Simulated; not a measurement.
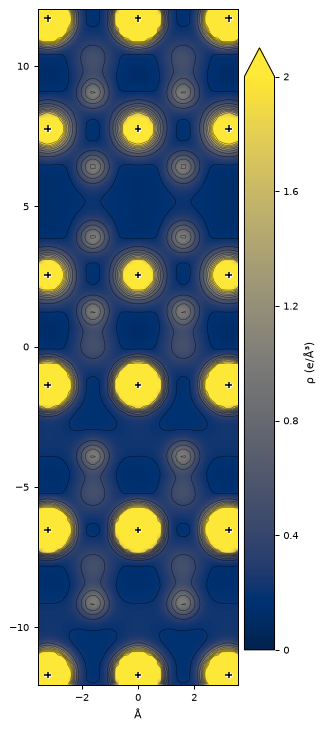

The valence pseudo-density on a plane through atoms (crosses mark nuclei in the plane).

Method: DFT PBE, scalar-relativistic, plane waves, PAW.

Candidates:
A. TaN (slab), a = 6.25 Å, b = 6.25 Å, c = 20.42 Å, α = 90.00°, β = 90.00°, γ = 90.00°. Relaxed with some atoms or directions held in place (force components of up to 0.9 eV/Å remain).
B. TiAl₁₅As₁₆ (cell charge +1, with a compensating background) (cell with a defect), a = 9.92 Å, b = 9.92 Å, c = 9.92 Å, α = 109.47°, β = 109.47°, γ = 109.47°. The program warned that a starting moment wasn't kept; spin-polarised, but the moments vanished.
C. Hf₃N₂, a = 3.23 Å, b = 3.23 Å, c = 23.39 Å, α = 90.00°, β = 90.00°, γ = 120.00°. Space group R-3m; a cell that goes back to a database of computed crystals (as listed there, or changed since), not necessarily the ambient phase.

> Which system is this?

Candidate C: Hf₃N₂ on the (100) plane of the conventional cell, which holds Hf and N. Hf–Hf (3.23 Å): the density is about 0.18 e/Å³ at the midpoint.

Wall times: PBE relaxation (2 runs, 24 to 32 atoms), 57 to 95 s each on 4 threads of Arm Neoverse V2; PBE cell relaxation (5 atoms), 2.3 min on 2 threads of AMD EPYC 7R43 (Zen 3). Each time covers all that its run computed. The hosts were shared, and the program was a development build.
